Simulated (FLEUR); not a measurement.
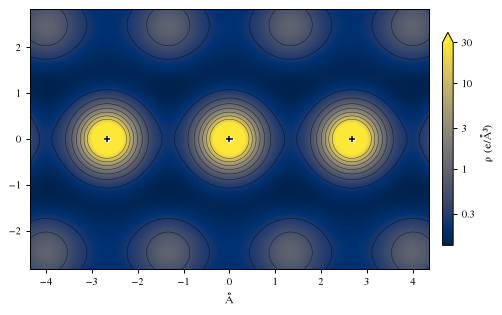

The total electron density on a plane through atoms (crosses mark nuclei in the plane).

Level of theory: Kohn-Sham DFT of a periodic cell, PBEsol, all-electron in FLEUR.

Candidates:
A. CrB, a = 2.97 Å, b = 7.86 Å, c = 2.93 Å, α = 90.00°, β = 90.00°, γ = 90.00°. Space group Cmcm; spin-polarised.
B. Zn, a = 2.67 Å, b = 2.67 Å, c = 4.97 Å, α = 90.00°, β = 90.00°, γ = 120.00°. Space group P6₃/mmc.
C. SnTe, a = 7.72 Å, b = 4.46 Å, c = 4.46 Å, α = 90.00°, β = 125.26°, γ = 90.00°. Space group P1; changed on purpose from its base cell (atoms moved at random by about 0.05 A).

Which system is this?

Answer. Candidate B: Zn on the (100) plane of the conventional cell, which holds Zn. Zn–Zn (2.67 Å): ρ at the midpoint is about 0.24 e/Å³.

Cost: 3 timed runs behind this (PBEsol single point; inputs of 2 to 4 atoms) needed 73 s to 32 min of wall time each, on one thread of various AMD EPYC, Arm Neoverse and Intel Xeon processors. The hosts were shared with other jobs.
